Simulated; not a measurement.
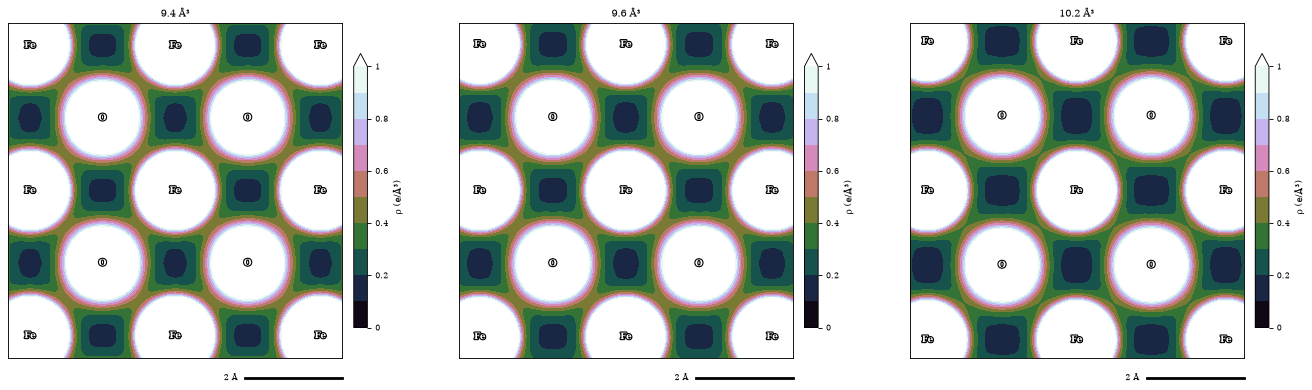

FeO. The valence pseudo-density of cells scaled evenly to different volumes (given per atom above each panel), on the (101) plane of each (indices in the axes of the cell below), at one length scale and on one colour scale.

Spin-polarised.

The calculation used Kohn-Sham DFT of a periodic cell, PBEsol, built-in PAW.

Core electrons are frozen (PAW), and the valence fields are smoothed inside the atomic spheres.

The largest cell:

```
Fe O
1.0
     0.00000    2.18376    2.18376
     2.18376    0.00000    2.18376
     2.18376    2.18376    0.00000
Fe O
1 1
Direct
  0.00000 0.00000 0.00000
  0.50000 0.50000 0.50000
```

| volume (Å³/atom) | Fe–O contact in the plane (Å) | ρ at its midpoint (e/Å³) | pressure (GPa) | largest moment (μB) | 
| --- | --- | --- | --- | --- |
| 9.41 | 2.111 | 0.449 | 3.5 | 3.41 | 
| 9.61 | 2.126 | 0.438 | −0.9 | 3.42 | 
| 10.01 | 2.155 | ? | ? | ? | 
| 10.21 | 2.170 | 0.397 | −11.7 | 3.45 | 
| 10.41 | 2.184 | 0.386 | −14.6 | 3.46 | 

What values belong in the row with question marks?

Over the known rows ln ρ falls by 2.11 per Å of Fe–O distance (a least-squares line), which gives 0.410 e/Å³ at 2.155 Å; the calculation gives 0.409 e/Å³. For the pressure, a straight line in volume between the neighbouring rows gives −8.1 GPa; the calculation gives −8.5, lower because pressure rises ever faster on compression. For the largest moment, a straight line in volume between the neighbouring rows gives 3.44 μB; the calculation gives 3.44.

Time and hardware: 5 timed runs behind this (PBEsol single point; inputs of 2 atoms) took 3.8 to 4.8 s of wall time each (median 3.9 s), on one thread of Intel Xeon at 2.3 GHz. Launch command: `dft run input.yaml --threads 1 --pin off --max-ram 3584MiB --backend cpu --events-out ev --progress --plain --runs-dir out`. The hosts were shared, and the program was a development build.
